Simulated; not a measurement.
**Nudged elastic band of SiO₂ (part 2 of 2)**

The same run, continued: SiO₂ (P3₁21, 9 atoms in the cell); DFT LDA, scalar-relativistic, plane waves, PAW, no spin polarisation; cutoff 420 eV, 6×6×4 k-mesh, Gaussian smearing of 0.05 eV. The structure derives from a Materials Project entry. It belongs to a series of runs on one base structure; here: band between the two distorted minima.

Geometry of the input (Å; fractional positions):
```
5.0387  0.0000  0.0000
-2.5193  4.3636  0.0000
0.0000  0.0000  5.5249
Si -0.0000  0.4858  0.3333
Si 0.5142  0.5142  0.6667
Si 0.4858  0.0000  0.0000
O  0.5820  0.8201  0.8100
O  0.8201  0.5820  0.5233
O  0.7620  0.1799  0.1900
O  0.4180  0.2380  0.8567
O  0.2380  0.4180  0.4767
O  0.1799  0.7620  0.1433
```

What the program printed, continued
```
NEB iter   2: max|band force component| = 9.115e-2 eV/Å  barrier→ = 0.0213 eV  barrier← = 0.0213 eV  Δτ_max = 0.0086 Å  (12 SCF iters)
[... from here on the SCF iterations and repeated set-up lines of each step are left out, up to the last step ...]
NEB image 1
SCF 9 converged in 5 iterations: F = -5168.049679 eV  dr2 = 6.79e-8
NEB image 2
SCF 10 converged in 5 iterations: F = -5168.042109 eV  dr2 = 8.44e-8
NEB image 3
SCF 11 converged in 5 iterations: F = -5168.049675 eV  dr2 = 6.60e-8
NEB iter   3: max|band force component| = 1.272e-1 eV/Å  barrier→ = 0.0190 eV  barrier← = 0.0190 eV  Δτ_max = 0.0043 Å  (15 SCF iters)
NEB image 1
SCF 12 converged in 5 iterations: F = -5168.049162 eV  dr2 = 6.17e-8
NEB image 2
SCF 13 converged in 4 iterations: F = -5168.042100 eV  dr2 = 3.22e-8
NEB image 3
SCF 14 converged in 5 iterations: F = -5168.049164 eV  dr2 = 5.94e-8
NEB iter   4: max|band force component| = 1.594e-1 eV/Å  barrier→ = 0.0190 eV  barrier← = 0.0190 eV  Δτ_max = 0.0022 Å  (14 SCF iters)
NEB image 1
iter 1 solved again at ethr=7.64e-7 eV; its pass at ethr=3.10e-3 eV (dr2=3.67e-4 eV) is discarded
SCF iter   1: F=—  HF=-5168.050779 eV  |F-HF|=—  |Δ(HF+E_count)|=         —  Δρ=6.87e-4  dr2=4.71e-4  ethr=7.64e-7  ⟨swp⟩=3.3  Hψ=12195  notcnv=0
preconditioner: auto → Resta (q_TF=auto, 2.337 Å⁻¹)  ε∞=3.0  [insulator: Δε(μ)=5.499 eV  Ē_g=16.588 eV  σ=0.050 eV  W_gap=1.00  n_scr=22 (ndim 8)  ℏωp=23.3 eV  f_vac=0.170  D(μ)=0.00/eV (n_scr^D=0)  ε∞_Penn≈3.0]
SCF iter   2: F=—  HF=-5168.050596 eV  |F-HF|=—  |Δ(HF+E_count)|=   1.83e-4  Δρ=2.85e-4  dr2=8.81e-5  ethr=7.64e-7  ⟨swp⟩=2.1  Hψ=3954  notcnv=0
SCF iter   3: F=—  HF=-5168.050556 eV  |F-HF|=—  |Δ(HF+E_count)|=   3.95e-5  Δρ=4.71e-5  dr2=1.62e-6  ethr=1.84e-7  ⟨swp⟩=2.0  Hψ=3899  notcnv=0
SCF iter   4: F=—  HF=-5168.050556 eV  |F-HF|=—  |Δ(HF+E_count)|=   4.39e-7  Δρ=1.39e-5  dr2=1.41e-7  ethr=2.08e-10  ⟨swp⟩=5.0  Hψ=9655  notcnv=0
SCF iter   5: F=-5168.050556 eV  HF=-5168.050556 eV  |F-HF|=5.58e-10  |Δ(HF+E_count)|=   1.61e-8  Δρ=3.33e-6  dr2=1.22e-8  ethr=2.08e-10  ⟨swp⟩=4.0  Hψ=7834  notcnv=0
SCF 15 converged in 5 iterations: F = -5168.050556 eV  dr2 = 1.22e-8
NEB image 2
iter 1 solved again at ethr=1.23e-8 eV; its pass at ethr=3.10e-3 eV (dr2=5.89e-6 eV) is discarded
SCF iter   1: F=—  HF=-5168.042114 eV  |F-HF|=—  |Δ(HF+E_count)|=         —  Δρ=7.37e-5  dr2=6.08e-6  ethr=1.23e-8  ⟨swp⟩=2.8  Hψ=11202  notcnv=0
SCF iter   2: F=—  HF=-5168.042112 eV  |F-HF|=—  |Δ(HF+E_count)|=   1.97e-6  Δρ=2.64e-5  dr2=7.58e-7  ethr=1.23e-8  ⟨swp⟩=2.0  Hψ=3732  notcnv=0
SCF iter   3: F=-5168.042111 eV  HF=-5168.042111 eV  |F-HF|=5.52e-8  |Δ(HF+E_count)|=   2.52e-7  Δρ=1.17e-5  dr2=9.84e-8  ethr=2.08e-10  ⟨swp⟩=5.0  Hψ=9610  notcnv=0
SCF 16 converged in 3 iterations: F = -5168.042111 eV  dr2 = 9.84e-8
NEB image 3
iter 1 solved again at ethr=7.62e-7 eV; its pass at ethr=3.10e-3 eV (dr2=3.66e-4 eV) is discarded
SCF iter   1: F=—  HF=-5168.050778 eV  |F-HF|=—  |Δ(HF+E_count)|=         —  Δρ=6.86e-4  dr2=4.70e-4  ethr=7.62e-7  ⟨swp⟩=3.2  Hψ=12150  notcnv=0
SCF iter   2: F=—  HF=-5168.050596 eV  |F-HF|=—  |Δ(HF+E_count)|=   1.82e-4  Δρ=2.85e-4  dr2=8.78e-5  ethr=7.62e-7  ⟨swp⟩=2.1  Hψ=3981  notcnv=0
SCF iter   3: F=—  HF=-5168.050557 eV  |F-HF|=—  |Δ(HF+E_count)|=   3.90e-5  Δρ=4.69e-5  dr2=1.61e-6  ethr=1.83e-7  ⟨swp⟩=2.0  Hψ=3899  notcnv=0
SCF iter   4: F=—  HF=-5168.050556 eV  |F-HF|=—  |Δ(HF+E_count)|=   4.36e-7  Δρ=1.39e-5  dr2=1.40e-7  ethr=2.08e-10  ⟨swp⟩=5.0  Hψ=9655  notcnv=0
SCF iter   5: F=-5168.050556 eV  HF=-5168.050556 eV  |F-HF|=2.66e-10  |Δ(HF+E_count)|=   1.60e-8  Δρ=3.25e-6  dr2=1.17e-8  ethr=2.08e-10  ⟨swp⟩=4.0  Hψ=7818  notcnv=0
SCF 17 converged in 5 iterations: F = -5168.050556 eV  dr2 = 1.17e-8
NEB image 1
NSCF: frozen V_eff on 76 k-points
NEB image 3
NSCF: frozen V_eff on 76 k-points
NEB image 2
NSCF: frozen V_eff on 76 k-points
the band table was solved once a step of the walk had ended and its energy, with any forces and stress, was formed, with the checks that follow a solve (12958 applications of the Hamiltonian). They found nothing against the state; the energy, forces and stress were not computed again (output.eigenvalues in the input reference)
NEB iter   5: max|band force component| = 1.424e-2 eV/Å  barrier→ = 0.0190 eV  barrier← = 0.0190 eV  Δτ_max = 0.0000 Å  (13 SCF iters)
```

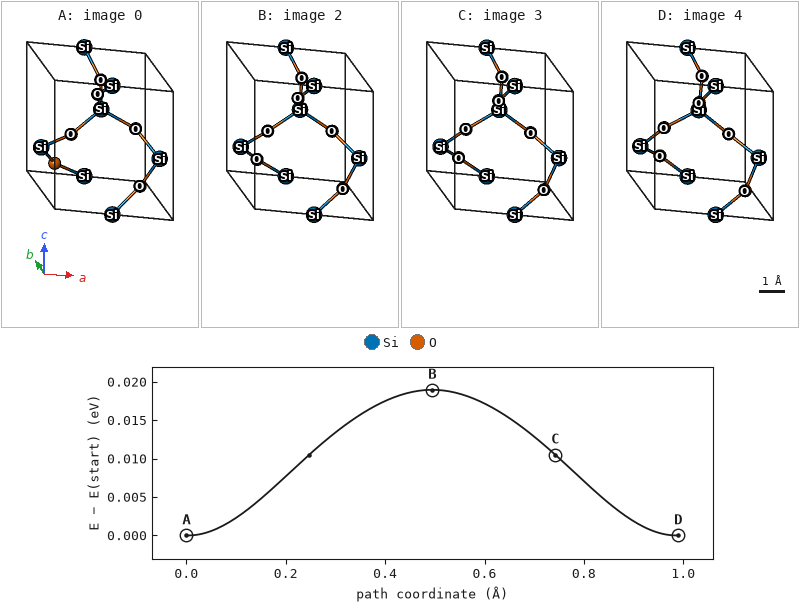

Images of the last band (counted from 0; ball-and-stick, simulation cell, seen slightly off an axis) above the energy along the path; the line is a cubic interpolation that uses the forces. The highest image is number 2, 0.019 eV above the start and 0.019 eV above the end; start and end have the same energy. The path is 0.99 Å long, and O9 moves most (0.39 Å). The band converged in 5 iterations.

```
SCF converged after 3 iterations
Free energy (F): -5168.042111 eV
Harris-Foulkes:  -5168.042111 eV  (|F-HF|=5.52e-8)
Internal energy: -5168.042111 eV  (E = F + TS)
E sigma→0 (E₀):  -5168.042111 eV
Fermi energy:    4.366494 eV
--- Per-component energies (eV) ---
  E_band       = -253.274468
  E_kinetic    = 1203.008822
  E_local      = -3166.195710  (includes V_loc(G=0)·N_el)
  E_nonlocal   = 376.953942
  E_hartree    = 1138.424584
  E_xc         = -602.159806
  E_vxc        = -704.654323  (∫ρ·V_xc dr)
  E_paw        = -2349.813006  (= ΣΔE_a)
  E_vpaw       = -239.253585  (= ΣTr[D̂ρ^β])
  E_aug_tail   = 0.016037  (compensation charges beyond the density's cutoff)
  E_ewald      = -1769.111495
  E_core_change = 0.834521  (= ΣΔE_core)
  E_smearing   = -0.000000  (= −TS)
  E_closure    = -0.000000  (closes the sum)
  Σ components = -5168.042111   (vs F -5168.042111, Δ=0.00e0)
--- Forces (eV/Å), atoms counted from 1 ---
  atom   1  Si    -0.00055392     0.00046241     0.00046291
  atom   2  Si     0.00098013    -0.00081120    -0.00192976
  atom   3  Si    -0.00089553     0.00048497     0.00146566
  atom   4  O      0.00004554     0.00039665     0.00018707
  atom   5  O     -0.00105422    -0.00047333     0.00070051
  atom   6  O     -0.00086468    -0.00109101    -0.00098843
  atom   7  O      0.00041199    -0.00013830     0.00028449
  atom   8  O      0.00106316     0.00007690     0.00083981
  atom   9  O      0.00088782     0.00108648    -0.00102176
  max |Σ_I F_I| component: 2.03e-5 eV/Å
--- Band table (eV; the first three rows and the last of 76) ---
  k-point 0: bands = ["-17.6148", "-16.0912", "-16.0909", "-15.4445", "-15.4083", "-15.4081", "-6.9801", "-6.9798", "-4.1984", "-3.8841", "-3.7820", "-3.7818", "-1.3542", "-1.3245", "-1.3243", "-0.9985", "-0.1408", "-0.1316", "-0.1316", "0.5941", "0.5944", "1.1320", "1.1322", "1.4330", "7.1149", "10.3715", "10.3717", "10.6543", "10.6544", "11.6264", "12.4823", "13.6434", "14.5902"]
  k-point 1: bands = ["-17.4982", "-16.6641", "-15.6010", "-15.4377", "-15.4113", "-15.4106", "-7.8524", "-5.8636", "-4.2612", "-4.1645", "-4.1226", "-3.2987", "-1.3808", "-1.2309", "-1.0985", "-0.8297", "-0.4170", "-0.2417", "-0.1694", "-0.0675", "0.6259", "1.1234", "1.5003", "1.5420", "7.6673", "10.0512", "10.1064", "10.5969", "11.2823", "12.0183", "12.2066", "13.3875", "14.0190"]
  k-point 2: bands = ["-17.1645", "-17.1644", "-15.4231", "-15.4229", "-15.4123", "-15.3996", "-8.1893", "-4.8213", "-4.8212", "-4.3119", "-4.3118", "-3.0486", "-1.1626", "-1.1625", "-0.9721", "-0.6052", "-0.6051", "-0.4991", "-0.4991", "-0.2558", "0.4214", "1.3247", "1.6171", "1.6173", "8.9425", "8.9426", "9.8449", "11.2649", "11.2650", "11.8735", "12.9850", "12.9853", "13.5403"]
  k-point 75: bands = ["-17.1062", "-16.6639", "-16.1462", "-15.4620", "-15.4373", "-15.4214", "-6.9492", "-5.9825", "-5.1192", "-3.8830", "-3.6989", "-3.4835", "-1.6803", "-1.6422", "-0.9705", "-0.7396", "-0.5708", "0.0628", "0.1931", "0.2573", "0.6739", "0.8730", "0.9106", "1.2676", "10.1911", "10.6170", "10.6277", "10.7883", "11.1319", "11.8121", "12.0359", "12.2997", "12.7007"]
this run last wrote the band of iteration 5 to [file]
--- NEB band (5 images, 5 band iterations, 84 SCF iterations) ---
  forward barrier  = 0.018965 eV
  backward barrier = 0.018965 eV
  lagrangian_above_aufbau_ev (what the smearing adds, to first order; not taken off the barriers): saddle image -0.000000 eV, end points -0.000000 and -0.000000 eV
  energies are F+E_penalty+E_count in eV, relative to image 0
  image     s (Å)  Δ vs image 0  max|band force component| (eV/Å)
      0    0.0000      0.000000                                 —
      1    0.2474      0.010521                          1.417e-2
  *   2    0.4948      0.018965                          1.930e-3
      3    0.7422      0.010520                          1.424e-2
      4    0.9895      0.000000                                 —
  highest-image geometry (image 2):
  cell:  # Å, volume = 121.4754 Å³
    - [5.0386983975, 0.0, 0.0]
    - [-2.5193491987, 4.3636408142, 0.0]
    - [0.0, 0.0, 5.5248549769]
  atoms:
    - { symbol: Si, position: [-1.040255547396507e-6, 0.4999975287278483, 0.33333234171713383] }
    - { symbol: Si, position: [0.49999788778495446, 0.5000030753834815, 0.6666708278442549] }
    - { symbol: Si, position: [0.5000027706226715, -4.493441612201325e-7, -3.166978786281003e-6] }
    - { symbol: O, position: [0.5844003201129851, 0.7921997355196791, 0.8333329668509799] }
    - { symbol: O, position: [0.7922020063030202, 0.5844006011375008, 0.49999885948875206] }
    - { symbol: O, position: [0.792205205457508, 0.207802556983084, 0.16666750091336696] }
    - { symbol: O, position: [0.4155983651509165, 0.20780059421448974, 0.8333333594257702] }
    - { symbol: O, position: [0.20779672257969486, 0.41560183316191596, 0.49999977865462064] }
    - { symbol: O, position: [0.2077977622437966, 0.7921945242161614, 0.16666753208390706] }
```

The last band as extended XYZ (Å, eV, eV/Å)
```
9
Lattice="5.0387 0.0000 0.0000 -2.5193 4.3636 0.0000 0.0000 0.0000 5.5249" Properties=species:S:1:pos:R:3:forces:R:3 image=0 energy=-5168.06108
Si   -1.2239    2.1199    1.8416   -0.0034   0.0059   0.0000
Si    1.2954    2.2437    3.6832   -0.0034  -0.0059   0.0000
Si    2.4479    0.0000    0.0000    0.0068   0.0000   0.0000
O     0.8667    3.5786    4.4751   -0.0039   0.0003   0.0025
O     2.6658    2.5399    2.8914    0.0022  -0.0032  -0.0025
O     3.3860    0.7851    1.0498   -0.0039  -0.0003  -0.0025
O     1.5062    1.0387    4.7330    0.0017   0.0035  -0.0025
O     0.1464    1.8238    2.6334    0.0022   0.0032   0.0025
O    -1.0131    3.3249    0.7918    0.0017  -0.0035   0.0025
9
Lattice="5.0387 0.0000 0.0000 -2.5193 4.3636 0.0000 0.0000 0.0000 5.5249" Properties=species:S:1:pos:R:3:forces:R:3 image=1 energy=-5168.05056
Si   -1.2420    2.1512    1.8416    0.0006   0.0021  -0.0001
Si    1.2773    2.2125    3.6833   -0.0024  -0.0042   0.0000
Si    2.4841    0.0001    0.0000   -0.0009   0.0002   0.0001
O     0.9109    3.5197    4.5392   -0.0226   0.0134  -0.0108
O     2.5926    2.5485    2.8273    0.0253  -0.0124   0.0089
O     3.4303    0.8440    0.9856   -0.0227  -0.0127   0.0103
O     1.5351    0.9710    4.6689    0.0004   0.0277   0.0099
O     0.0733    1.8149    2.6976    0.0231   0.0145  -0.0095
O    -0.9841    3.3927    0.8560   -0.0008  -0.0285  -0.0088
9
Lattice="5.0387 0.0000 0.0000 -2.5193 4.3636 0.0000 0.0000 0.0000 5.5249" Properties=species:S:1:pos:R:3:forces:R:3 image=2 energy=-5168.04211
Si   -1.2597    2.1818    1.8416   -0.0006   0.0005   0.0005
Si    1.2597    2.1818    3.6833    0.0010  -0.0008  -0.0019
Si    2.5194    0.0000    0.0000   -0.0009   0.0005   0.0015
O     0.9488    3.4569    4.6040    0.0000   0.0004   0.0002
O     2.5194    2.5501    2.7624   -0.0011  -0.0005   0.0007
O     3.4682    0.9068    0.9208   -0.0009  -0.0011  -0.0010
O     1.5706    0.9068    4.6040    0.0004  -0.0001   0.0003
O     0.0000    1.8135    2.7624    0.0011   0.0001   0.0008
O    -0.9488    3.4569    0.9208    0.0009   0.0011  -0.0010
9
Lattice="5.0387 0.0000 0.0000 -2.5193 4.3636 0.0000 0.0000 0.0000 5.5249" Properties=species:S:1:pos:R:3:forces:R:3 image=3 energy=-5168.05056
Si   -1.2773    2.2124    1.8416    0.0006  -0.0019   0.0000
Si    1.2420    2.1512    3.6833    0.0015   0.0030  -0.0001
Si    2.5547    0.0000    0.0000   -0.0005  -0.0005   0.0000
O     0.9842    3.3927    4.6689   -0.0003  -0.0273   0.0102
O     2.4461    2.5487    2.6976   -0.0230  -0.0140  -0.0097
O     3.5034    0.9709    0.8560    0.0012   0.0287  -0.0086
O     1.6085    0.8440    4.5392    0.0230  -0.0135  -0.0105
O    -0.0732    1.8151    2.8273   -0.0255   0.0130   0.0085
O    -0.9109    3.5197    0.9856    0.0230   0.0124   0.0103
9
Lattice="5.0387 0.0000 0.0000 -2.5193 4.3636 0.0000 0.0000 0.0000 5.5249" Properties=species:S:1:pos:R:3:forces:R:3 image=4 energy=-5168.06108
Si   -1.2954    2.2437    1.8416    0.0034  -0.0058   0.0000
Si    1.2239    2.1199    3.6832    0.0034   0.0059   0.0000
Si    2.5908    0.0000    0.0000   -0.0069   0.0000   0.0000
O     1.0131    3.3249    4.7330   -0.0017  -0.0035  -0.0025
O     2.3729    2.5399    2.6334   -0.0022  -0.0032   0.0025
O     3.5325    1.0387    0.7918   -0.0017   0.0035   0.0025
O     1.6527    0.7851    4.4751    0.0039  -0.0003   0.0025
O    -0.1464    1.8238    2.8914   -0.0022   0.0032  -0.0025
O    -0.8667    3.5786    1.0498    0.0039   0.0003  -0.0025
```

Run time: the LDA path search behind this (9 atoms in its input) took 2.6 min of wall time on 2 threads of virtual AMD Turin (Zen 5), with a peak memory of 1 GiB. The command was `dft run input.yaml --threads 2 --pin off --max-ram 5120MiB --backend cpu --events-out ev --progress --plain --runs-dir out`. The host was shared, and the program was a development build.
